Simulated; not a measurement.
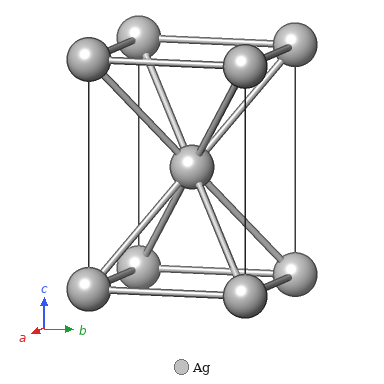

System: Ag, space group Fm-3m (No. 225). The picture shows the cell.

Starting cell:
```xyz
2
Lattice="2.0272 2.0272 0.0000 -2.0272 2.0272 0.0000 0.0000 0.0000 4.0544" Properties=species:S:1:pos:R:3 pbc="T T T"
Ag    0.0000    0.0000    0.0000
Ag    0.0000    2.0272    2.0272
```

One of the inputs:
```
crystal:
  lattice:
    - [2.0272180714, 2.0272180714, 0.0]
    - [-2.0272180714, 2.0272180714, 0.0]
    - [0.0, 0.0, 4.0544361429]
  atoms:
    - { symbol: Ag, position: [0.0, 0.0, 0.0] }
    - { symbol: Ag, position: [0.5, 0.5, 0.5] }
basis:
  ecutwfc: 420
kpoints:
  mp_grid: { grid: [18, 18, 14] }
hamiltonian:
  xc: pbesol
scf:
  occupations: { method: gaussian, width: 0.1 }
output:
  forces: true
  stress: true
  eigenvalues: true
```

Run as:
```bash
dft run input.yaml --threads 1 --pin off --max-ram 2560MiB --backend cpu --events-out ev --progress --plain --runs-dir out
```

Calculation: energy, stress and cell of a relaxed crystal along a series of strains, atoms and what the cell freedom names relaxed within the symmetry; plane waves with PAW datasets, Γ-centred k mesh; energies extrapolated to zero smearing. Level: PBEsol, no spin polarisation.

wave cutoff 420 eV; k mesh 18×18×14; occupations Gaussian; smearing width 0.1 eV; strain kind isotropic; cell freedom cell held, all vectors scaled.

What does the calculation give for the energy change against strain? The strain takes the values −4.5, −3.0, −1.5, 0.0, 1.5, 3.0, 4.5 %.

The energy rises on both sides of the starting structure, which is therefore the lowest of these points. The energy change is 139 meV/atom at strain −4.5 % and 92 meV/atom at 4.5 %; the lowest computed point is at strain 0.0 % (0 meV/atom), and no other minimum shows. The solid is metallic at every point.

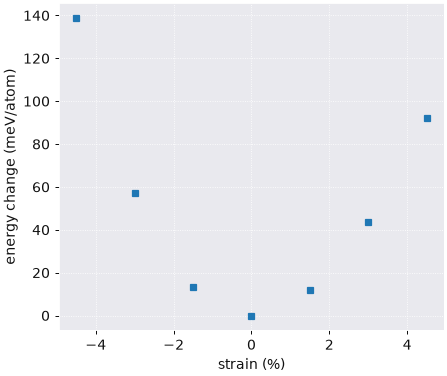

Limits of the calculation: given cell holds a small stress on this mesh.

Time and hardware: 7 timed runs behind this (PBEsol single point; inputs of 2 atoms) took 6.1 to 15 s of wall time each (median 11 s), on one thread of Intel Xeon 6975P-C (Granite Rapids) or Intel Xeon Platinum 8488C (Sapphire Rapids). The hosts were shared, and the program was a development build.
